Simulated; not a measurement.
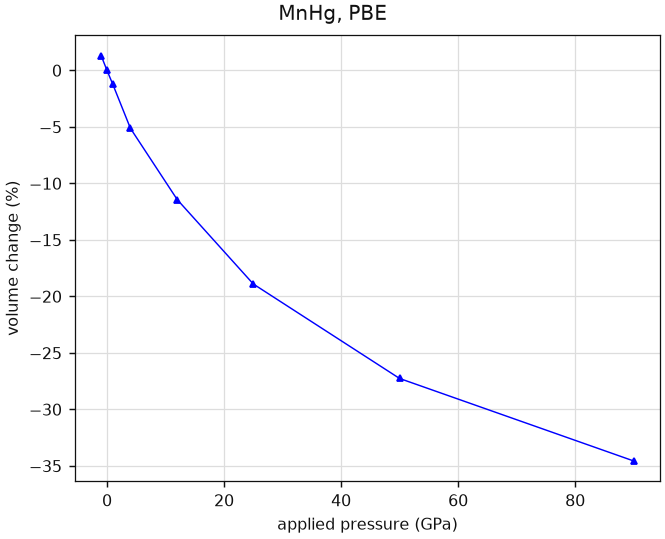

Volume change against applied pressure for MnHg, space group Pm-3m (No. 221).

The volume change falls from 1.31 % at applied pressure −1 GPa to −34.56 % at 90 GPa. The solid is metallic at every point.

Method: volume, enthalpy and cell of a crystal along a series of hydrostatic pressures at zero temperature, keeping its symmetry; changes are against the given cell; the k mesh follows the cell and the gap; plane waves with PAW datasets, Γ-centred k mesh. Level: PBE, collinear spin, no spin-orbit coupling. The state reached is ferromagnetic.

```tsv
setting	value
wave cutoff	420 eV
occupations	Gaussian
k mesh at zero pressure	12×12×12
smearing width at zero pressure	0.1 eV
```

Structure:
```
Mn Hg
1.0
     3.32430    0.00000    0.00000
     0.00000    3.32430    0.00000
     0.00000    0.00000    3.32430
Mn Hg
1 1
Direct
  0.50000 0.50000 0.50000
  0.00000 0.00000 0.00000
```

Keep in mind: far from the equilibrium volume; the moment on Mn can depend on the start.

Time and hardware: 8 timed runs behind this (inputs of 2 atoms) needed 34 to 75 s of wall time each (median 41 s), on one thread of Arm Neoverse V1 or Intel Xeon at 2.5 GHz (Skylake/Cascade Lake). Of these: PBE cell relaxation, 75 s. The hosts were shared, and the program was a development build.
